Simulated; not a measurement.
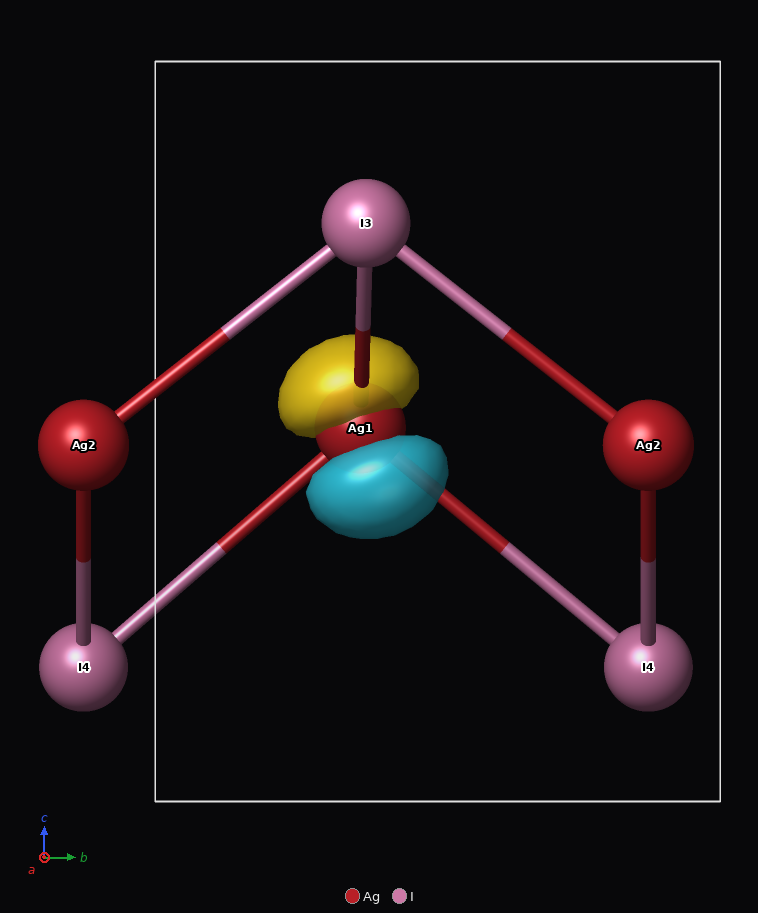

AgI: one atom of the 4-atom cell (and its periodic copies) was moved a little. Density after less density before, yellow at +1.5 and cyan at −1.5 e/Å³, seen along the a axis; cell a = 4.58 Å, b = 4.58 Å, c = 6.00 Å, α = 90.00°, β = 90.00°, γ = 90.00°. The lobes lie largely inside the PAW sphere, where the density is a smoothed one.

Space group P4/nmm.

Method: DFT PBE, scalar-relativistic, plane waves, PAW.

> Find the displaced atom and its direction.

Ag1 moved towards the yellow lobe, upwards in the picture. In the run the shift was 0.15 Å roughly along [0 −1 2] in the axes of the cell drawn.

> How much does the computed force on the atom change?

The force on it changes by 0.28 eV/Å along the move, against it: a stiffness of about 1.9 eV/Å² for this sublattice shift.

Run times: 61 s (moved atom) and 32 s (base cell), on 1 thread of Intel(R) Xeon(R) Platinum 8375C CPU @ 2.90GHz (Ice Lake), on a shared host.
